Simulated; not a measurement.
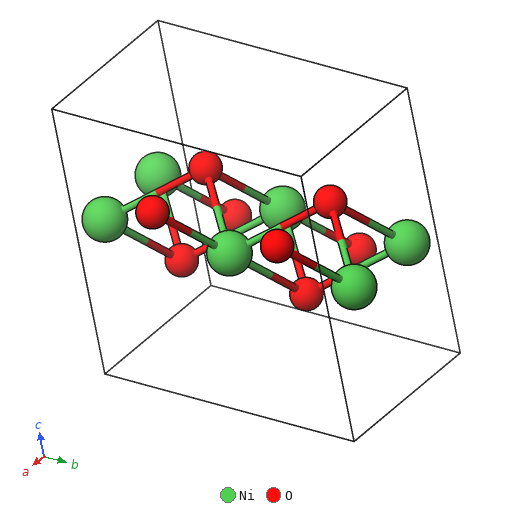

System: NiO₂, space group P-3m1 (No. 164). The picture shows the cell.

Starting cell:
```
CELL_PARAMETERS angstrom
-5.56905 0.00000 0.00000
-2.78453 4.82294 0.00000
-2.78453 0.00000 -4.87891
ATOMIC_POSITIONS crystal
Ni 0.75000 0.00000 0.50000
Ni 0.75000 0.50000 0.50000
Ni 0.25000 0.00000 0.50000
Ni 0.25000 0.50000 0.50000
O 0.51227 0.16667 0.30879
O 0.51227 0.66667 0.30879
O 0.01227 0.16667 0.30879
O 0.01227 0.66667 0.30879
O 0.48773 0.33333 0.69121
O 0.48773 0.83333 0.69121
O 0.98773 0.33333 0.69121
O 0.98773 0.83333 0.69121
```

Method: one atom of a crystal moved along a line, all else fixed, by plane-wave density functional theory with PAW datasets, free energies less that of the undisturbed cell; scalar-relativistic. Level: PBEsol, no spin polarisation.

```tsv
setting	value
wave cutoff	420 eV
k mesh	6×6×6
occupations	Gaussian
smearing width	0.05 eV
k shift	(0, 0, 0) (mesh steps)
start	relaxed
moved atom	1
direction	(0, 0, 1) (Cartesian unit vector)
```

The points at displacement −0.2, 0.1 and 0.3 follow from computed ones by symmetry.

Predict the energy change against displacement. The displacement takes the values −0.30, −0.20, −0.10, 0.00, 0.05, 0.10, 0.15, 0.20, 0.25, 0.30 Å.

The energy rises on both sides of the starting structure, which is therefore the lowest of these points. The energy change is 1.25 eV/cell at displacement −0.30 Å and 1.25 eV/cell at 0.30 Å; the lowest computed point is at displacement 0.00 Å (0.00 eV/cell), in a single well. The harmonic force constant k (E = k x²/2 near the start) is 29.7 eV/Å².

| displacement (Å) | energy change (eV/cell) |
| --- | --- |
| −0.30 | 1.25 |
| −0.20 | 0.58 |
| −0.10 | 0.15 |
| 0.00 | 0.00 |
| 0.05 | 0.04 |
| 0.10 | 0.15 |
| 0.15 | 0.33 |
| 0.20 | 0.58 |
| 0.25 | 0.89 |
| 0.30 | 1.25 |

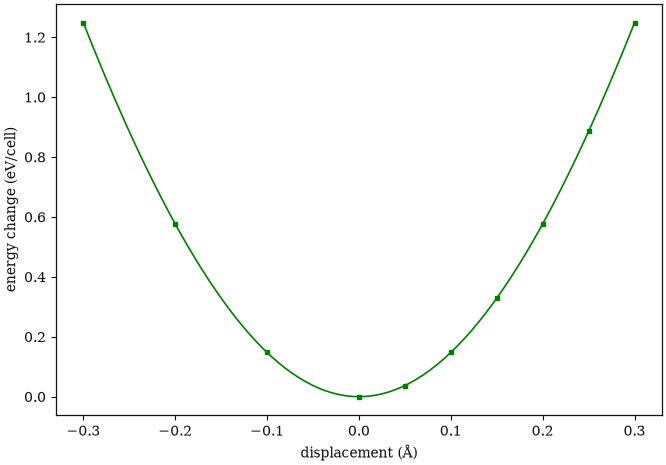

Caveats: run without spin, though Ni often carries a moment.

Time and hardware: 7 of the runs behind this (PBEsol single point; inputs of 12 atoms) took 20 to 47 s of wall time each (median 41 s), on one thread of Intel Xeon 6975P-C (Granite Rapids). Launch command: `dft run input.yaml --threads 1 --pin off --max-ram 2560MiB --backend cpu --events-out ev --progress --plain --runs-dir out`. The hosts were shared with other jobs. The program was a development build.
